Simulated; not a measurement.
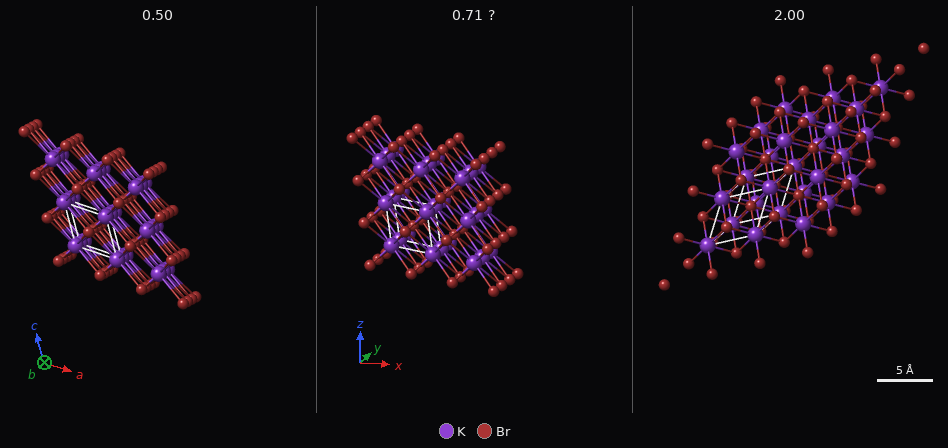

Energy scan for a crystal of KBr (Pm-3m), in which the ratio of the cell's length along [111] to its lengths across, counted as 1 for the reference, is changed at fixed volume (a trigonal path), with the atoms kept at their fractional coordinates. x, y and z are the Cartesian axes of the input. A ball-and-stick model of the cell of the calculation, repeated 2 × 2 × 2 with one cell outlined, seen slightly off an axis.

Computed with an electronic-structure code, DFT PBE, scalar-relativistic, plane waves, PAW. Set-up: plane-wave cutoff 420 eV; k-point mesh 6 × 6 × 6; occupations gaussian; smearing width 0.05 eV; no spin polarisation. Energies (free energies at the smearing named) are counted from the cell as listed in its source, which wasn't relaxed.

```tsv
axial ratio over its reference value	ΔE (meV/atom)
0.50	2847
0.60	933
0.71	?
0.85	27
0.93	4
1.00	0
1.08	2
1.20	3
1.41	−7
1.70	−31
2.00	−42
```

**Fill in the missing row.**

A straight line between the two neighbours gives 534 meV/atom. A cubic through the four nearest rows (0.50, 0.60, 0.85, 0.93) gives, with Lagrange weights, (−0.2251)(2847) + (0.7840)(933) + (0.7260)(27) + (−0.2849)(4) = 109 meV/atom. The calculation gives 243 meV/atom, so the cubic is 134 meV/atom too low and the straight line 291 meV/atom too high, as the curve bends upwards here.

The whole profile:

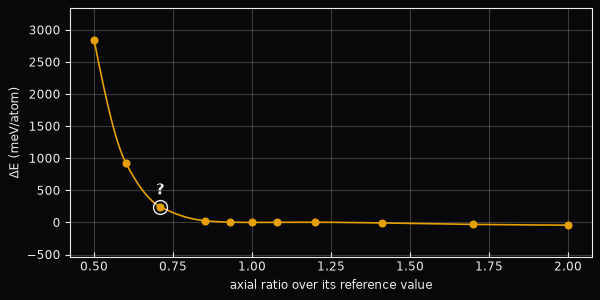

Cost: 11 of the runs behind this (PBE single point; inputs of 2 atoms) took 0.54 to 0.84 s of wall time each (median 0.79 s), on one thread (processor not recorded). Launch command: `dft run input.yaml --threads 1 --pin off --max-ram 1228MiB --backend cpu --events-out ev --progress --plain --runs-dir out`. The program was a development build.
